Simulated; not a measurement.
Al₄Ni₄H: geometry relaxation (part 2 of 2)

The same run, continued: Al₄Ni₄H (slab, 9 atoms in the cell); DFT r2SCAN, scalar-relativistic, plane waves, PAW, no spin polarisation; cutoff 500 eV, 10×7×1 k-mesh, Gaussian smearing of 0.1 eV. The structure derives from an entry of the Crystallography Open Database. The input holds or restrains some coordinates.

Geometry of the input (Å; fractional positions):
```
2.8632  0.0000  0.0000
0.0000  4.0491  0.0000
0.0000  0.0000  25.0737
Al 0.0000  0.5000  0.3390
Ni 0.5000  0.0000  0.3390
Al 0.0000  0.0000  0.4197
Ni 0.5000  0.5000  0.4197
Al 0.0000  0.5000  0.5003
Ni 0.5000  0.0000  0.4991
Al 0.0000  0.0000  0.5834
Ni 0.5000  0.5000  0.5762
H  0.7500  0.2500  0.6185
```

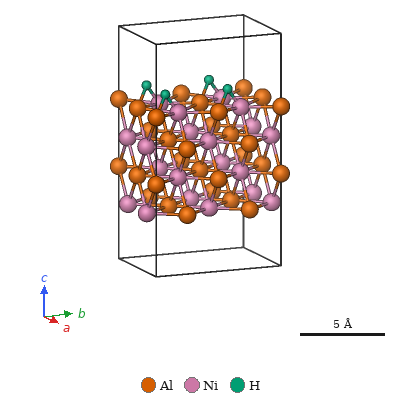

Fig. 1: The geometry at step 5 of the log (ball-and-stick view of the 2 × 2 repeat of the cell, with the vacuum cut short, seen slightly off an axis).

```
WARN: The output density's exchange-correlation potential varies sharply where the density is thin. Do not read a vacuum level from v_tot or v_xc, or from such a field of the output density. On a cell that repeats whose density bears no net charge and no dipole along the vacuum's axis use v_es (v_loc + v_h of the components); under efield.dipole_correction with no amplitude use v_es + v_field, which holds any external_charges[].barrier, or the levels of the report's work_function block, which leave it out; under a non-zero efield.amplitude the vacuum is tilted and has no level; on a cell that repeats and bears such a dipole with no correction it is tilted too, and efield.dipole_correction with no amplitude gives each side of its ramp a level where efield: is served; in a cell that repeats whose density bears a net charge (total_charge, or a fill off its count) it is curved and has none; of a slab under crystal.periodic whose density bears no net charge use v_es, which has a level on each side, short of where the two are joined; of another it falls or rises all the way out and has none; of a slab beside external_charges read slab_vacuum_level instead, which it has where they leave it neutral. The grid or the basis barely resolves most such structure, and the values can differ between equally converged runs; as a rule a tighter scf.convergence.dr2_threshold does not remove it. Where the density itself ripples (under the LDA too) a higher basis.ecutwfc lessens it. The files hold the spikes' plane waves up to the density's cutoff. Files: v_tot_of_output_density and the like, and their columns of v_z.tsv (output.write_potential); v_xc_of_output_density and the like, and their columns of v_comp_z.tsv (output.write_potential_components). Measured: with its Gaussian average of σ = 0.25 Å subtracted twice, the exchange-correlation potential is over 0.1 eV at 8223 of the grid points where the equally averaged density (valence and model cores) is under 1e-3 e/Å³, and 0.783 eV at the most among them, at an averaged density of 8.1e-9 e/Å³. The input density's (outcome.potential() and, of a run that writes arrays, v_tot and v_xc) is over 0.1 eV, so measured, at 78 points of its own thin density, 0.251 eV at the most. See output.write_potential in the manual, Limitations
SCF converged after 3 iterations
Free energy (F): -25561.728193 eV
Harris-Foulkes:  -25561.728193 eV  (|F-HF|=3.07e-9)
Internal energy: -25561.709089 eV  (E = F + TS)
E sigma→0 (E₀):  -25561.718641 eV
Entropy (-TS):   -0.019104 eV (-2.123 meV/atom)
Fermi energy:    1.471534 eV
Dipole field:    D = 0.017406 V/Å  (p = 0.027962 e·Å, saw-weighted, corrected)
Work function:   Φ+ = 4.5404 eV   Φ− = 4.9768 eV
Levels:          The Fermi level and band energies are counted from a zero that moves with the ramp; work functions are not
--- Per-component energies (eV) ---
  E_band       = -2480.169601
  E_kinetic    = 1251.662592
  E_local      = -127695.578003  (includes V_loc(G=0)·N_el)
  E_nonlocal   = 2609.462071
  E_hartree    = 62102.380580
  E_xc         = -473.591379
  E_vxc        = -611.248209  (∫ρ·V_xc dr)
  E_paw        = -8483.175293  (= ΣΔE_a)
  E_vpaw       = -2282.103012  (= ΣTr[D̂ρ^β])
  E_aug_tail   = 0.000509  (compensation charges beyond the density's cutoff)
  E_vtau       = 42.223537  (kinetic-family band-sum trace: ∫τ·v_τ [+ j·A + Jᵃ·Aᵃ] dr)
  E_efield     = 0.000243  (sawtooth field / dipole correction)
  E_vefield    = 0.646833  (∫n·V_field dr)
  E_ewald      = 45128.570298
  E_core_change = -1.440707  (= ΣΔE_core)
  E_smearing   = -0.019104  (= −TS)
  E_closure    = 0.000000  (closes the sum)
  Σ components = -25561.728193   (vs F -25561.728193, Δ=0.00e0)
--- Forces (eV/Å), atoms counted from 1 ---
  atom   1  Al    -0.00010037    -0.01008972    -0.50545313
  atom   2  Ni     0.00072692     0.00682313     0.69960606
  atom   3  Al    -0.00008417    -0.04058949    -0.46896097
  atom   4  Ni     0.00006226     0.04620977     0.26949885
  atom   5  Al    -0.00071565     0.00499363    -0.00103062
  atom   6  Ni    -0.00145940    -0.00502750     0.00231417
  atom   7  Al     0.00213723    -0.00338952     0.00687418
  atom   8  Ni     0.00624526    -0.00133253    -0.00217531
  atom   9  H     -0.00679999     0.00240660    -0.00067289
  max |Σ_I F_I| component: 1.21e-5 eV/Å
--- Band table (eV; the first three rows and the last of 36) ---
  k-point 0: bands = ["-105.5922", "-105.5704", "-105.4895", "-105.0767", "-64.7336", "-64.5265", "-64.4932", "-64.4842", "-64.4387", "-64.4346", "-64.4240", "-64.4075", "-64.3782", "-64.1256", "-63.9971", "-63.8931", "-9.9732", "-8.7043", "-6.8999", "-4.8513", "-3.2560", "-2.2573", "-2.1294", "-1.9609", "-1.8623", "-1.7186", "-1.6421", "-1.4317", "-0.8505", "-0.7407", "-0.6820", "-0.6816", "-0.5151", "-0.4202", "-0.3255", "-0.2960", "-0.2863", "-0.1704", "0.0185", "0.1778", "0.2777", "0.3480", "1.4888", "3.2717", "3.7055", "4.3886", "4.7862", "5.4326", "5.5740", "5.8379", "6.4680", "6.6232"]
  k-point 1: bands = ["-105.5922", "-105.5704", "-105.4895", "-105.0767", "-64.7337", "-64.5265", "-64.4933", "-64.4842", "-64.4387", "-64.4346", "-64.4240", "-64.4075", "-64.3781", "-64.1257", "-63.9971", "-63.8931", "-9.7754", "-8.5179", "-6.7431", "-4.7929", "-3.7473", "-2.8530", "-2.6368", "-2.0954", "-1.7711", "-1.5370", "-1.4744", "-1.1998", "-0.9167", "-0.7725", "-0.7130", "-0.7022", "-0.5359", "-0.4116", "-0.3981", "-0.3491", "-0.2827", "-0.1527", "0.0145", "0.0183", "0.2887", "0.5520", "1.0757", "2.2519", "4.1864", "4.5852", "5.1506", "5.7704", "5.9759", "6.3252", "6.6722", "6.7846"]
  k-point 2: bands = ["-105.5921", "-105.5704", "-105.4895", "-105.0767", "-64.7338", "-64.5266", "-64.4936", "-64.4841", "-64.4388", "-64.4346", "-64.4240", "-64.4076", "-64.3781", "-64.1258", "-63.9971", "-63.8931", "-9.1905", "-7.9780", "-6.3360", "-5.4133", "-4.4044", "-3.9357", "-2.8011", "-2.4871", "-1.7394", "-1.4490", "-1.2496", "-1.1058", "-1.0067", "-0.8267", "-0.7780", "-0.7596", "-0.5991", "-0.5645", "-0.4266", "-0.4178", "-0.2696", "-0.2569", "-0.1148", "0.0207", "0.3105", "0.6620", "1.2592", "1.3897", "2.7869", "4.6981", "5.3561", "6.4761", "7.1529", "7.2698", "7.3231", "7.9352"]
  k-point 35: bands = ["-105.5905", "-105.5688", "-105.4878", "-105.0750", "-64.7316", "-64.5243", "-64.5101", "-64.4915", "-64.4640", "-64.4337", "-64.4323", "-64.4216", "-64.3758", "-64.1235", "-64.0224", "-63.8909", "-4.6222", "-4.5775", "-4.1196", "-3.7723", "-3.5478", "-3.4480", "-2.7945", "-2.2642", "-1.9602", "-1.7171", "-1.6077", "-1.3198", "-1.1061", "-0.9294", "-0.8771", "-0.7350", "-0.6479", "-0.5635", "-0.4405", "-0.2500", "-0.2142", "0.1049", "0.2681", "0.3422", "0.6048", "0.6242", "0.8671", "1.0243", "1.8624", "3.4368", "3.6417", "4.1772", "4.2385", "5.2957", "5.6145", "5.7765"]
--- Relaxed structure (8 steps of the walk, 8 accepted, 0 SCFs on fresh bases) ---
  F+E_penalty+E_count = -25561.72819249 eV   max|allowed force component| = 6.882e-3 eV/Å
  atoms:
    - { symbol: Al, position: [0.0, 0.5, 0.33900098959999997] }
    - { symbol: Ni, position: [0.5, 0.0, 0.33900098959999997] }
    - { symbol: Al, position: [0.0, 0.0, 0.41974535029999993] }
    - { symbol: Ni, position: [0.5, 0.5, 0.41974535029999993] }
    - { symbol: Al, position: [0.00011251818777018063, 0.49211122489855297, 0.49979676656391986] }
    - { symbol: Ni, position: [0.4999919350316463, -0.010688630336594129, 0.5005571648357582] }
    - { symbol: Al, position: [-8.037000209429088e-5, 0.010121408328245539, 0.5829874007424285] }
    - { symbol: Ni, position: [0.5004259633522289, 0.5071594392103217, 0.577587625467495] }
    - { symbol: H, position: [0.5042658190252377, 0.25738908327859583, 0.6248003278310995] }
```

Trajectory as extended XYZ (Å, eV, eV/Å), 8 frames, from step=1 to step=8:
```
9
Lattice="2.8632 0.0000 0.0000 0.0000 4.0491 0.0000 0.0000 0.0000 25.0737" Properties=species:S:1:pos:R:3:forces:R:3 step=1 energy=-25561.30441
Al    0.0000    2.0246    8.5000   -0.0018  -0.0142  -0.5117
Ni    1.4316    0.0000    8.5000    0.0271   0.0055   0.7066
Al    0.0000    0.0000   10.5246   -0.0079   0.0029  -0.5573
Ni    1.4316    2.0246   10.5246   -0.0116   0.1126   0.2667
Al    0.0000    2.0246   12.5447   -0.0318  -0.0420  -0.3480
Ni    1.4316    0.0000   12.5142   -0.1592  -0.0516   0.3628
Al    0.0000    0.0000   14.6284    0.8135  -1.7286  -1.7372
Ni    1.4316    2.0246   14.4477    0.5736  -0.0282   0.2790
H     2.1474    1.0123   15.5084   -1.2018   1.7439   1.5385
9
Lattice="2.8632 0.0000 0.0000 0.0000 4.0491 0.0000 0.0000 0.0000 25.0737" Properties=species:S:1:pos:R:3:forces:R:3 step=2 energy=-25561.54887
Al    0.0000    2.0246    8.5000   -0.0023  -0.0160  -0.5085
Ni    1.4316    0.0000    8.5000    0.0283   0.0071   0.7005
Al    0.0000    0.0000   10.5246   -0.0145  -0.0239  -0.5264
Ni    1.4316    2.0246   10.5246   -0.0082   0.1009   0.2596
Al    0.0051    2.0034   12.5390   -0.0320  -0.0248  -0.2442
Ni    1.4261   -0.0212   12.5269   -0.0752  -0.0575   0.2894
Al   -0.0030   -0.0277   14.6150    0.2785  -0.7559  -0.8685
Ni    1.4572    2.0038   14.4607    0.4231  -0.1173   0.2612
H     2.1242    1.0532   15.6000   -0.5985   0.8884   0.6359
9
Lattice="2.8632 0.0000 0.0000 0.0000 4.0491 0.0000 0.0000 0.0000 25.0737" Properties=species:S:1:pos:R:3:forces:R:3 step=3 energy=-25561.65979
Al    0.0000    2.0246    8.5000   -0.0044  -0.0207  -0.4986
Ni    1.4316    0.0000    8.5000    0.0316   0.0219   0.6733
Al    0.0000    0.0000   10.5246   -0.0266  -0.2073  -0.3488
Ni    1.4316    2.0246   10.5246   -0.0117   0.0414   0.1528
Al    0.0126    1.8966   12.4995    0.0167   0.0788   0.1590
Ni    1.4047   -0.1581   12.6216    0.1518   0.2811  -0.2737
Al   -0.0188   -0.0185   14.6171    0.1747  -0.0522  -0.0364
Ni    1.5437    2.0235   14.4731   -0.2661  -0.2368   0.0003
H     2.0020    1.1814   15.6930   -0.0659   0.0938   0.1714
9
Lattice="2.8632 0.0000 0.0000 0.0000 4.0491 0.0000 0.0000 0.0000 25.0737" Properties=species:S:1:pos:R:3:forces:R:3 step=4 energy=-25561.70169
Al    0.0000    2.0246    8.5000   -0.0020  -0.0149  -0.4952
Ni    1.4316    0.0000    8.5000    0.0208   0.0081   0.6720
Al    0.0000    0.0000   10.5246    0.0000  -0.0823  -0.4039
Ni    1.4316    2.0246   10.5246    0.0064   0.0554   0.2288
Al    0.0116    1.9653   12.5192    0.0023   0.0588   0.0375
Ni    1.4300   -0.0648   12.5798    0.0028  -0.0400  -0.0551
Al   -0.0016   -0.0089   14.6160   -0.0519   0.0705   0.1007
Ni    1.4883    2.0076   14.4825    0.0276   0.0310   0.0021
H     1.8150    1.2065   15.7594   -0.0058  -0.0870  -0.0871
9
Lattice="2.8632 0.0000 0.0000 0.0000 4.0491 0.0000 0.0000 0.0000 25.0737" Properties=species:S:1:pos:R:3:forces:R:3 step=5 energy=-25561.71684
Al    0.0000    2.0246    8.5000   -0.0012  -0.0118  -0.5011
Ni    1.4316    0.0000    8.5000    0.0142   0.0052   0.6865
Al    0.0000    0.0000   10.5246    0.0041  -0.0386  -0.4180
Ni    1.4316    2.0246   10.5246    0.0099   0.0599   0.2460
Al    0.0106    1.9952   12.5232    0.0039  -0.0070   0.0558
Ni    1.4328   -0.0363   12.5700    0.0043  -0.0671  -0.0528
Al    0.0023    0.0136   14.6268    0.0277   0.0279  -0.0103
Ni    1.4750    2.0268   14.4804   -0.0167   0.0733  -0.0364
H     1.6624    1.0973   15.7015   -0.0462  -0.0418   0.0302
9
Lattice="2.8632 0.0000 0.0000 0.0000 4.0491 0.0000 0.0000 0.0000 25.0737" Properties=species:S:1:pos:R:3:forces:R:3 step=6 energy=-25561.72609
Al    0.0000    2.0246    8.5000    0.0008  -0.0096  -0.5053
Ni    1.4316    0.0000    8.5000    0.0040   0.0061   0.7003
Al    0.0000    0.0000   10.5246    0.0123  -0.0294  -0.4610
Ni    1.4316    2.0246   10.5246    0.0163   0.0503   0.2749
Al    0.0094    2.0009   12.5330   -0.0014  -0.0181  -0.0144
Ni    1.4371   -0.0364   12.5516    0.0050   0.0054   0.0065
Al    0.0071    0.0505   14.6231    0.0379  -0.0415  -0.0266
Ni    1.4552    2.0597   14.4794   -0.0601  -0.0468   0.1052
H     1.4843    1.0325   15.6705   -0.0147   0.0837  -0.0797
9
Lattice="2.8632 0.0000 0.0000 0.0000 4.0491 0.0000 0.0000 0.0000 25.0737" Properties=species:S:1:pos:R:3:forces:R:3 step=7 energy=-25561.72819
Al    0.0000    2.0246    8.5000   -0.0001  -0.0100  -0.5055
Ni    1.4316    0.0000    8.5000    0.0007   0.0067   0.6995
Al    0.0000    0.0000   10.5246   -0.0001  -0.0407  -0.4689
Ni    1.4316    2.0246   10.5246    0.0001   0.0464   0.2698
Al    0.0003    1.9926   12.5317   -0.0007   0.0051  -0.0014
Ni    1.4316   -0.0433   12.5508   -0.0014  -0.0051   0.0018
Al   -0.0002    0.0410   14.6176    0.0022  -0.0035   0.0070
Ni    1.4328    2.0535   14.4822    0.0064  -0.0012  -0.0021
H     1.4438    1.0422   15.6660   -0.0069   0.0025  -0.0007
9
Lattice="2.8632 0.0000 0.0000 0.0000 4.0491 0.0000 0.0000 0.0000 25.0737" Properties=species:S:1:pos:R:3:forces:R:3 step=8 energy=-25561.72819
Al    0.0000    2.0246    8.5000   -0.0001  -0.0101  -0.5055
Ni    1.4316    0.0000    8.5000    0.0007   0.0068   0.6996
Al    0.0000    0.0000   10.5246   -0.0001  -0.0406  -0.4690
Ni    1.4316    2.0246   10.5246    0.0001   0.0462   0.2695
Al    0.0003    1.9926   12.5317   -0.0007   0.0050  -0.0010
Ni    1.4316   -0.0433   12.5508   -0.0014  -0.0050   0.0023
Al   -0.0002    0.0410   14.6176    0.0021  -0.0034   0.0069
Ni    1.4328    2.0535   14.4822    0.0063  -0.0013  -0.0022
H     1.4438    1.0422   15.6660   -0.0068   0.0024  -0.0007
```

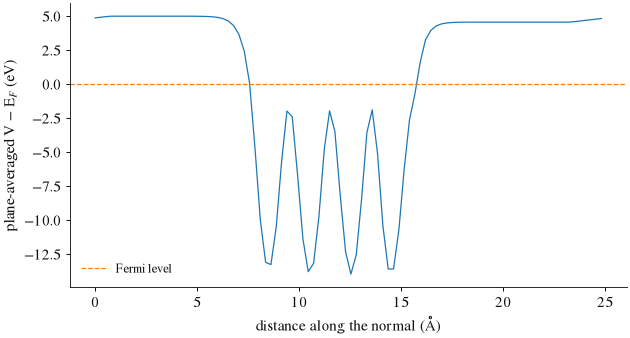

Fig. 2: Plane average of the electrostatic potential energy of an electron across the cell, from the Fermi level. The vacuum level lies 4.54 eV above the Fermi level on the upper side and 4.98 eV on the lower.

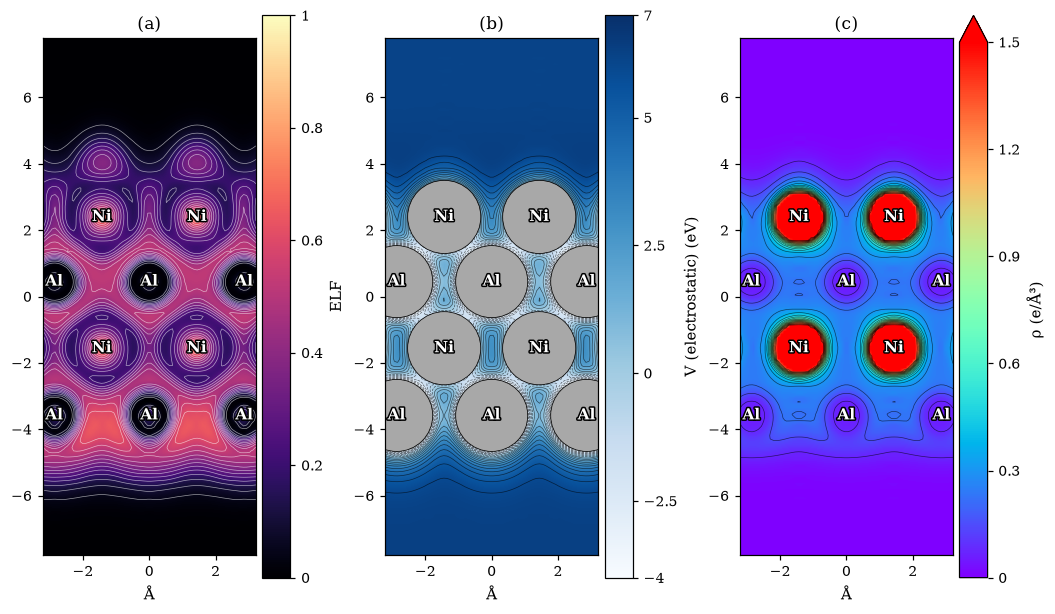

Fig. 3: (a) electron localisation function; (b) electrostatic potential (local pseudopotential plus Hartree) felt by an electron; (c) valence charge density (pseudo) on the (010) plane of the calculation cell, a cut from vacuum to vacuum. Grey discs, where drawn, cover atomic cores. Al–Ni (2.42 Å): ρ at the midpoint is about 0.34 e/Å³; the ELF is about 0.40 at the midpoint; no localised pair between them. Al–Ni (2.47 Å): ρ at the midpoint is about 0.31 e/Å³; the ELF is about 0.40 at the midpoint; no shared electron pair. The density dies away to nearly zero in the vacuum. The strong features right at Ni lie inside the PAW spheres (semicore, d or f shells) and say nothing about bonding. In a PAW calculation such maps are meaningful between the atoms, not at the nuclei.

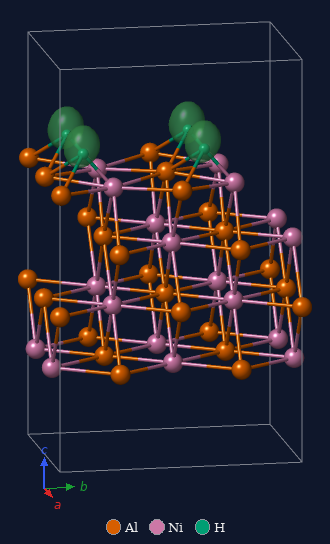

Fig. 4: Isosurface of the electron localisation function at 0.9 (green), seen slightly off an axis. Only the valence region is drawn (cores and ρ < 0.01 e/Å³ removed). Sticks mark near contacts. Profiles from the grid: Ni–H (1.56 Å): the ELF climbs to about 1 towards the hydrogen, as it does in any bond to H.

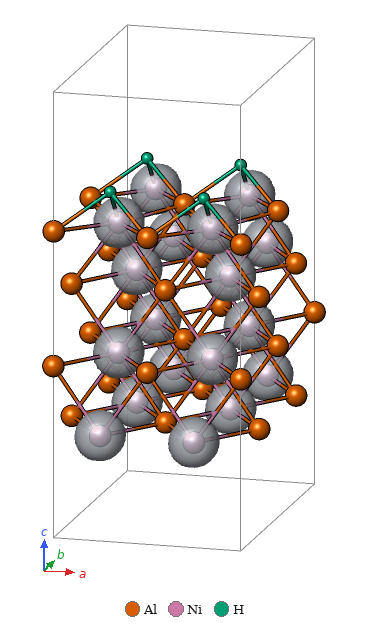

Fig. 5: Isosurface of the valence charge density (pseudo) at 1.5 e/Å³ (grey), seen slightly off an axis. Sticks mark near contacts. At this value the density breaks into separate islands; it holds about 65 % of the electrons treated as valence (semicore included). It is pinched off along the Ni–H (1.56 Å), Al–H (2.03 Å), Al–Ni (2.42 Å) and Al–Ni (2.47 Å) contacts. On the grid the lowest density along these lines, outside the cores, is 0.76 e/Å³ (Ni–H, 1.56 Å), 0.23 e/Å³ (Al–H, 2.03 Å), 0.27 e/Å³ (Al–Ni, 2.42 Å) and 0.25 e/Å³ (Al–Ni, 2.47 Å).

Summary:

| quantity | value |
| --- | --- |
| outcome | converged under the restraints of the input |
| electrons treated | 85 |
| free energy | −25561.7282 eV |
| work function, top face | 4.54 eV |
| work function, bottom face | 4.98 eV |
| Fermi energy | 1.472 eV |
| gap on the k-point mesh | none (metallic) |
| final volume | 290.69 Å³ |
| work function (upper face) | 4.54 eV |
| largest force (length of the vector) at the end, held atoms and coordinates included | 0.700 eV/Å |
| hardware | 2 threads of Arm Neoverse V1, 24 GiB of memory available, shared host |
| wall time | 12 min (CPU time 23 min) |
| peak memory | 1.4 GiB |

Notes:

Warnings of the run: the exchange-correlation potential is rough where the density is thin. The run has no spin polarisation, so a magnetic state may lie lower.
